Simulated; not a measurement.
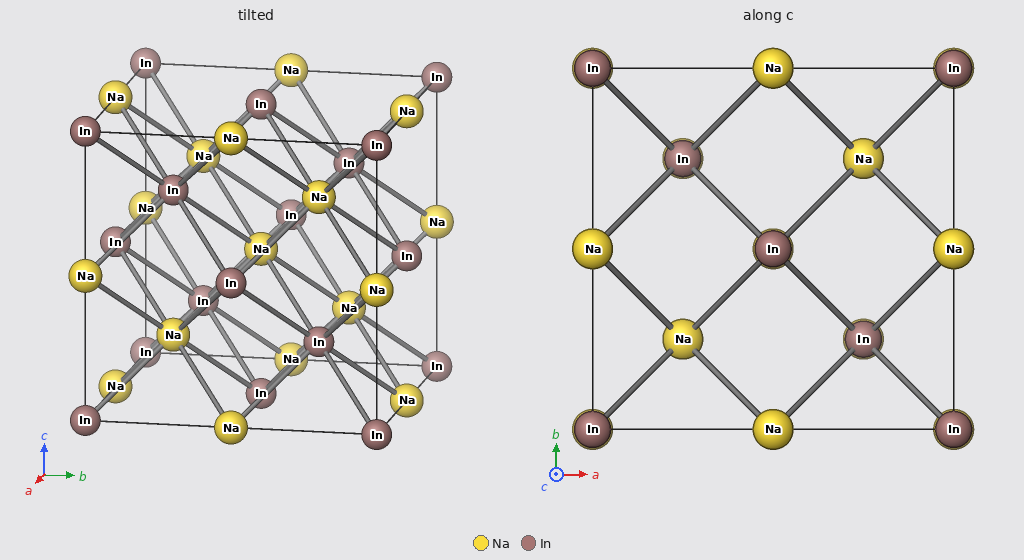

Crystal structure, ball-and-stick style, seen slightly off an axis and along the c axis. One conventional unit cell is outlined, and atoms on its boundary appear in each equivalent place. Cell: a = 7.47 Å, b = 7.47 Å, c = 7.47 Å, α = 90.00°, β = 90.00°, γ = 90.00°.

The cell started as a structure as deposited in the Crystallography Open Database. Earlier steps of the study may have refined or changed the cell and positions. It went into a calculation with the program.

In words:

This is NaIn. It is face-centred cubic, space group Fd-3m (No. 227). Cell content 8 Na, 8 In; Z = 8. The Na atoms are each bonded to four Na and four In in a cubic arrangement (about 3.2 Å to Na, 3.2 Å to In). Each In atom has four Na and four In in a cubic arrangement (about 3.2 Å to Na, 3.2 Å to In) around it. The bonds build a three-dimensional framework.

Level of theory and settings: DFT PBE, scalar-relativistic, plane waves, PAW, plane waves up to 420 eV, k-points about 0.15 Å⁻¹ apart, Gaussian smearing of 0.1 eV, no spin polarisation.

Does it come out as a metal, or with a gap?

No gap: in this calculation bands cross the Fermi level.

List the Bader charges.

Na +0.74 e; In -0.74 e.

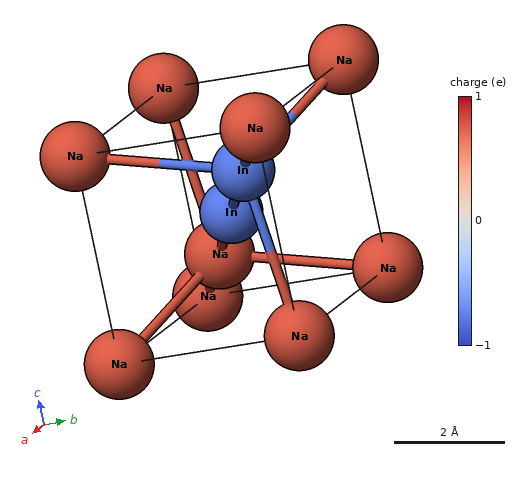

The atoms coloured by those charges. The run's cell of 4 atoms is drawn, so axes and origin can differ from the first picture.

Can this geometry be taken as optimised?

Yes. All forces vanish to within 0.01 eV/Å. The pressure is 0.0 GPa, close to zero.

Cost: the PBE single point behind this (4 atoms in its input) took 51 s (wall time) on one thread of Intel Xeon Platinum 8488C (Sapphire Rapids). The command was `dft run input.yaml --threads 1 --pin off --max-ram 2560MiB --backend cpu --events-out ev --progress --plain --runs-dir out`. The host was shared, and the program was a development build.
